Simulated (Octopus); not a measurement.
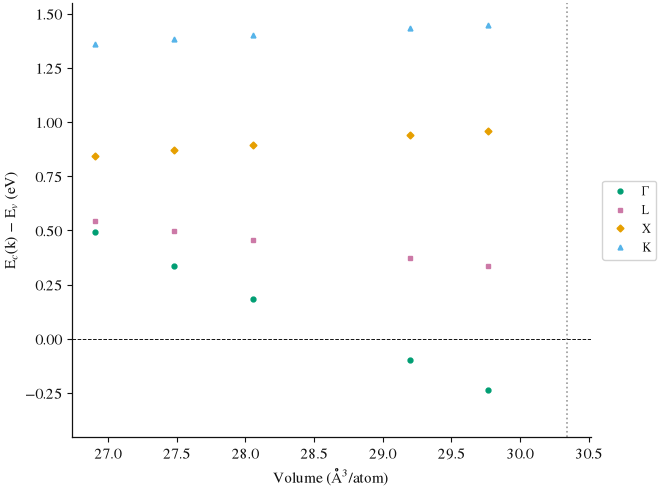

Lowest conduction level at each named k point, counted from the valence-band top at Γ. A negative value at Γ means that the s-like level, then filled, lies under the p-like triplet: the bands are inverted and there is no gap. One run is left out (dotted line).

System: zincblende GaSb, space group F-43m (No. 216), 2 atoms in the primitive cell. The cell is scaled uniformly. Level of theory: PBE, pseudodojo_pbe (PseudoDojo 0.5, PBE), no spin polarisation, no spin-orbit coupling, 8×8×8 k mesh, Fermi-Dirac smearing of 0.05 eV; code Octopus.

| volume | Γ (eV) | L (eV) | X (eV) | K (eV) |
| --- | --- | --- | --- | --- |
| 26.91 Å³/atom | 0.49 | 0.55 | 0.84 | 1.36 |
| 27.48 Å³/atom | 0.34 | 0.50 | 0.87 | 1.38 |
| 28.05 Å³/atom | 0.19 | 0.45 | 0.90 | 1.40 |
| 29.20 Å³/atom | −0.10 | 0.37 | 0.94 | 1.43 |
| 29.77 Å³/atom | −0.23 | 0.33 | 0.96 | 1.45 |

Fill in the row for 30.34 Å³/atom.

Answer. Fits through the other points against the logarithm of the volume give −0.37 eV at Γ, 0.29 eV at L, 0.98 eV at X and 1.47 eV at K (straight lines). The run itself gives −0.36, 0.30, 0.97 and 1.46 eV, within 0.01 eV of the estimates.

What are the deformation potentials dE/d ln V?

Answer. Straight lines against ln V have slopes of −7.1 eV at Γ, −2.1 eV at L, +1.1 eV at X and +0.8 eV at K.

Spin-orbit coupling is left out, which matters for Sb. LDA, GGA and most meta-GGA functionals understate gaps. Measured GaSb has a positive gap at its own volume; this functional understates it.

Timing: 6 timed runs behind this (PBE equation of state; inputs of 2 atoms) took 5 to 6.8 min of wall time each (median 6.1 min), on one thread of Intel Xeon Platinum 8488C (Sapphire Rapids). Launch command: `OMP_NUM_THREADS=1 octopus > out.log`. The hosts were shared with other jobs.
